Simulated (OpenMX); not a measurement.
# PbTe: 7 runs along one coordinate

System: PbTe (Pm-3m, 2 atoms in the cell).
Method: Kohn-Sham DFT of a periodic cell, PBE, OpenMX 2013 PBE set, no spin polarisation (OpenMX 3.8.5).

The 7 runs differ only in the geometry, by an even scaling of the cell at fixed fractional positions. The structure derives from a Materials Project entry.

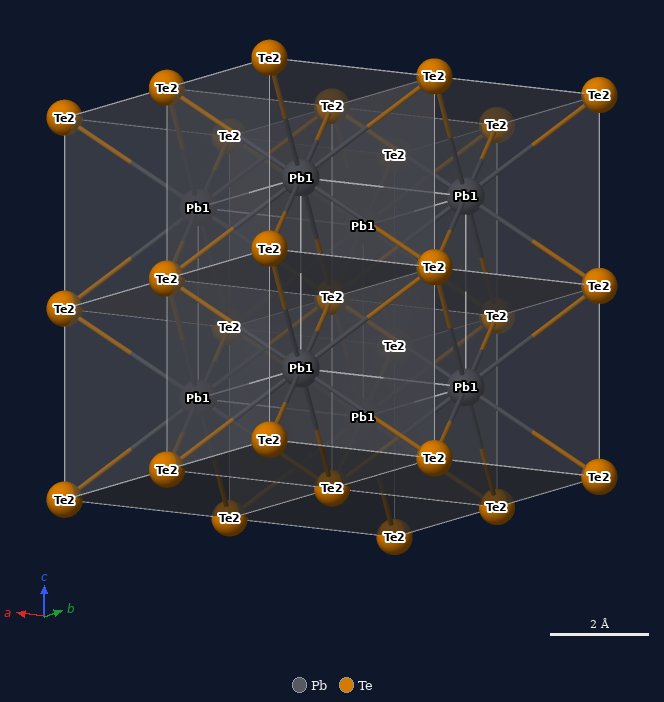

Figure 1. The structure of run 4 (polyhedral view of the cell of the calculation, seen at an oblique angle; polyhedra are completed across the faces of the cell; atoms are numbered from 1 in the order of the input).

## Input of run 4
```
System.CurrrentDirectory             ./
System.Name                          TePb
DATA.PATH                            ./DFT_DATA13
level.of.stdout                      1
level.of.fileout                     0
Species.Number                       2
<Definition.of.Atomic.Species
  Pb  Pb8.0-s3p2d2f1         Pb_PBE13
  Te  Te7.0-s3p2d2f1         Te_PBE13
Definition.of.Atomic.Species>

Atoms.Number                         2
Atoms.SpeciesAndCoordinates.Unit     FRAC
<Atoms.SpeciesAndCoordinates
    1  Pb    0.0000000000    0.0000000000    0.0000000000   7.000  7.000
    2  Te    0.5000000000    0.5000000000    0.5000000000   8.000  8.000
Atoms.SpeciesAndCoordinates>

Atoms.UnitVectors.Unit               Ang
<Atoms.UnitVectors
     4.0022870000    0.0000000000    0.0000000000
     0.0000000000    4.0022870000    0.0000000000
     0.0000000000    0.0000000000    4.0022870000
Atoms.UnitVectors>

scf.XcType                           GGA-PBE
scf.SpinPolarization                 off
scf.ElectronicTemperature            580.226
scf.energycutoff                     500.0
scf.maxIter                          100
scf.EigenvalueSolver                 band
scf.Kgrid                            7 7 7
scf.Mixing.Type                      rmm-diisk
scf.Init.Mixing.Weight               0.05
scf.Min.Mixing.Weight                0.001
scf.Max.Mixing.Weight                0.3
scf.Mixing.History                   25
scf.Mixing.StartPulay                8
scf.criterion                        1.0e-8
scf.stress.tensor                    on
MD.Type                              nomd
```

Command:
```bash
openmx TePb.dat -nt 1 > TePb.std
```

Run 3 has the same physical settings and fractional positions; its lattice vectors (Å) are:
```
   3.975425    0.000000    0.000000
   0.000000    3.975425    0.000000
   0.000000    0.000000    3.975425
```

## Results, with one run withheld

| run | volume per atom (Å³) | free energy per atom, from the lowest run given (meV) |
| --- | --- | --- |
| 1 | 30.132 | 18.18 |
| 2 | 30.773 | 8.15 |
| 3 | 31.414 | ? |
| 4 | 32.055 | 0.00 |
| 5 | 32.696 | 1.48 |
| 6 | 33.337 | 6.28 |
| 7 | 33.978 | 13.89 |

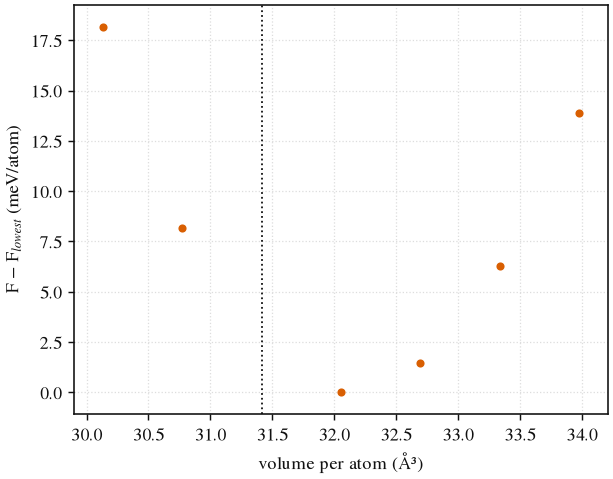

Figure 2. Free energy per atom of the runs given; the dotted line marks run 3.

Estimate the energy of run 3 from the others.

A cubic polynomial in V^(−2/3) (the Birch–Murnaghan form), fitted to the 6 runs given, misses them by at most 0.08 meV per atom. With x = V^(−2/3) − 0.09898 Å⁻², it reads F = 0.045302 − 26.767 x + 1.013e+06 x² − 4.8887e+06 x³ (meV per atom). At run 3 it gives 2.16 meV per atom, and the run itself gives 2.18. The fit has its minimum at 32.106 Å³ per atom, where V d²F/dV² gives 44 GPa: the bulk modulus at this level, since symmetry fixes the shape and the positions.

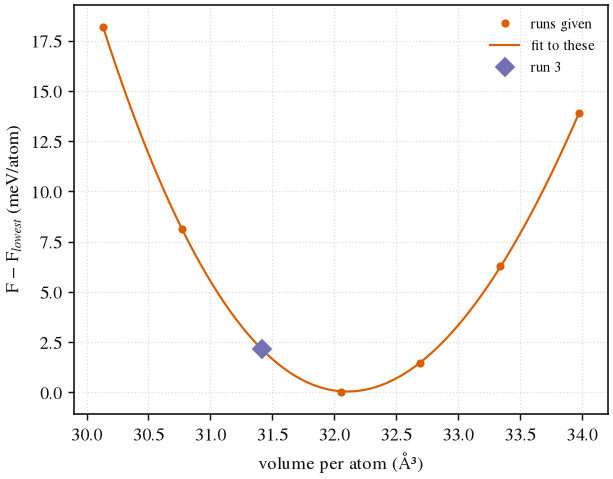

Figure 3. The fit and the withheld run.

## Some lines of the output (run 3)
```
[...]
  Cell_Volume =    423.981852170152 (Bohr^3)
        Total energy (Hartree) at MD = 1
   kloop=0
   kloop=1
   kloop=171
```

Notes: Points of doubt noted for this run: few d functions beyond semicore. Spin–orbit coupling is left out, which matters for Pb. With a small basis of atomic orbitals these values can differ much from converged plane-wave results.

Timing: 7 timed runs behind this (PBE single point; inputs of 2 atoms) took 99 s to 1.9 min of wall time each (median 1.8 min), on one thread of Arm Neoverse V2. The hosts were shared with other jobs.
